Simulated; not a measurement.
```cif
data_structure
_symmetry_space_group_name_H-M 'P 1'
_symmetry_Int_Tables_number 1
_cell_length_a 4.8380
_cell_length_b 4.8380
_cell_length_c 4.8380
_cell_angle_alpha 90.000
_cell_angle_beta 90.000
_cell_angle_gamma 90.000
_cell_volume 113.24
loop_
_atom_site_label
_atom_site_type_symbol
_atom_site_fract_x
_atom_site_fract_y
_atom_site_fract_z
_atom_site_occupancy
Be1 Be 0.50000 0.50000 0.00000 1
Be2 Be 0.00000 0.50000 0.50000 1
Be3 Be 0.00000 0.00000 0.00000 1
Be4 Be 0.50000 0.00000 0.50000 1
S1 S 0.25000 0.75000 0.25000 1
S2 S 0.75000 0.75000 0.75000 1
S3 S 0.75000 0.25000 0.25000 1
S4 S 0.25000 0.25000 0.75000 1
```

Space group F-43m.

Method: DFT PBEsol, scalar-relativistic, plane waves, PAW.

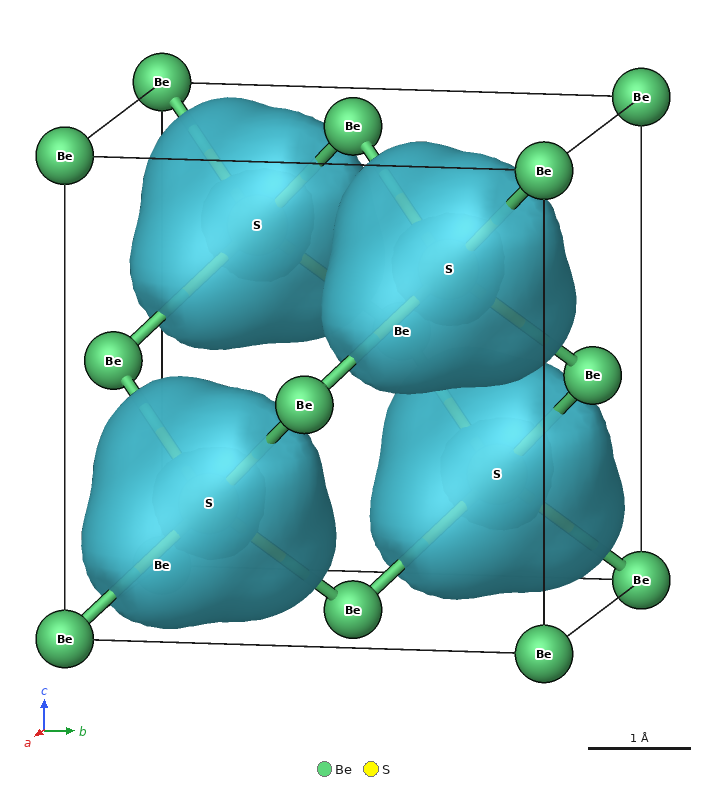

BeS. Isosurface of the electron localisation function at 0.7 (cyan), seen slightly off an axis. Core shells and regions of very low density are left out. Sticks mark near contacts.

In a PAW calculation such maps are meaningful between the atoms, not at the nuclei.

### Where are the electrons localised?

The ELF exceeds this value in four regions wrapped around S (the valence shell of each), counted in one cell of 8 atoms. Regions shared between cells count once. Along the contacts the grid gives the following. Be–S (2.09 Å): the ELF peaks at about 0.95 between the atoms, as expected for a shared but strongly polarised pair.

Timing: a run of the PBEsol cell relaxation behind this (2 atoms in its input) needed 2.5 s of wall time on one thread of Intel Xeon 6975P-C (Granite Rapids). The command was `dft run input.yaml --threads 1 --pin off --max-ram 1228MiB --backend cpu --events-out ev --progress --plain --runs-dir out`. The host was shared, so the time is rough. The program was a development build.
